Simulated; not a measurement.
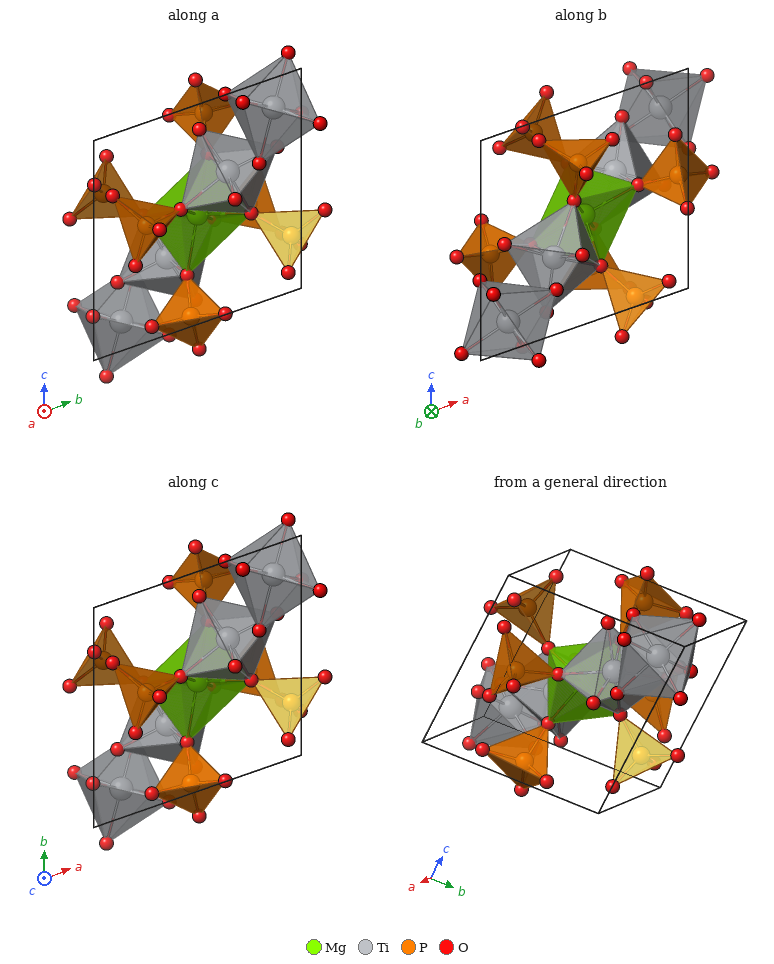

The figure gives a polyhedral picture of the atoms, viewed along the a axis, along the b axis, along the c axis and from a general direction. Thin lines show the unit cell, with boundary atoms drawn in all their periodic places. Some atoms of the next cells are drawn as well.

The composition is MgTi₄P₆O₂₄.

**Describe the environment of the P atoms.**

Four O in a tetrahedral arrangement.

**What does the coordination shell of Mg look like?**

Six O.

**What kind of network do the bonds form?**

The bonds build a three-dimensional framework.

The model was built from a structure listed in the Materials Project. Earlier steps of the study may have refined or changed the cell and positions. It was run through an electronic-structure code as a DFT input.

At this level of theory the cell isn't at rest (stretched, at -5 GPa), so its distances can differ from those at equilibrium, the more so the softer the solid.

Time and hardware: the run behind this (35 atoms in its input) took 60 s of wall time on one thread of Intel Xeon 6975P-C (Granite Rapids). The host was shared with other jobs. The program was a development build.
